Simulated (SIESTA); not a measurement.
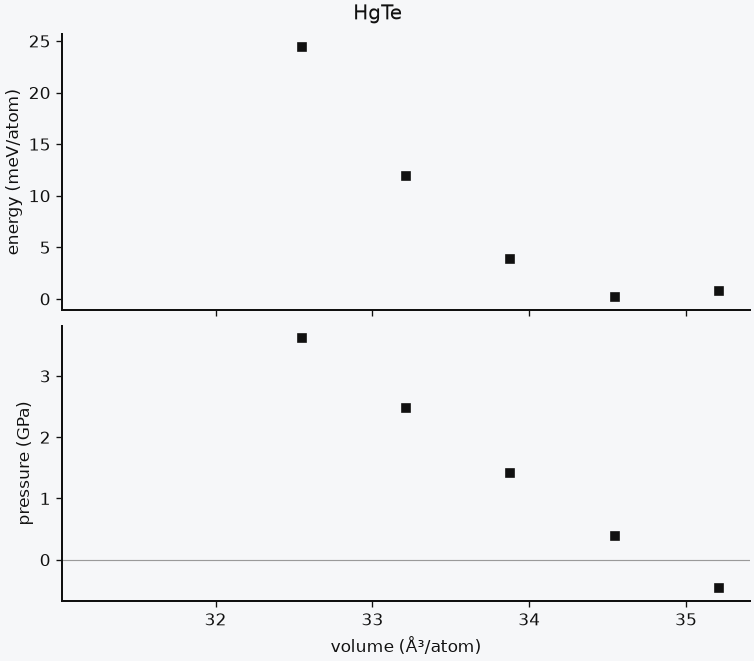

The figure shows the energy and pressure against volume for HgTe, space group F-43m (No. 216).

The given structure:
```
Hg Te
1.0
     0.00000    3.21450    3.21450
     3.21450    0.00000    3.21450
     3.21450    3.21450    0.00000
Hg Te
1 1
Direct
  0.00000 0.00000 0.00000
  0.75000 0.75000 0.75000
```

Computed with SIESTA 5.4.2: DFT in numerical atomic orbitals with pseudopotentials, no spin polarisation; energies at scaled volumes of the given cell, shape and fractions fixed, counted from the fit's minimum, third-order Birch-Murnaghan fit. Level: PBEsol.

| setting | value |
| --- | --- |
| k mesh | 7×7×7 |
| occupations | Fermi–Dirac |
| smearing width | 0.05 eV |
| potentials | PseudoDojo 0.4 standard, converted to PSML, two zetas on semicore shells |
| program settings | basis DZP, mesh cutoff 800 Ry |

The points at volume 31.22 Å³/atom and 31.89 Å³/atom are left out of the plot. What values does the calculation give there?

```tsv
volume (Å³/atom)	energy (meV/atom)	pressure (GPa)
31.22	66.08	6.53
31.89	42.22	5.00
```

Caveats: mulliken charges mean little with such far-reaching orbitals; short basis over semicore shells; spin-orbit coupling left out, heavy elements; valence orbitals made in semicore potential.

Time and hardware: the PBEsol equation of state behind this (2 atoms in its input) needed 3.1 min of wall time on one thread of Arm Neoverse V1. The host was shared with other jobs, which can slow a run.
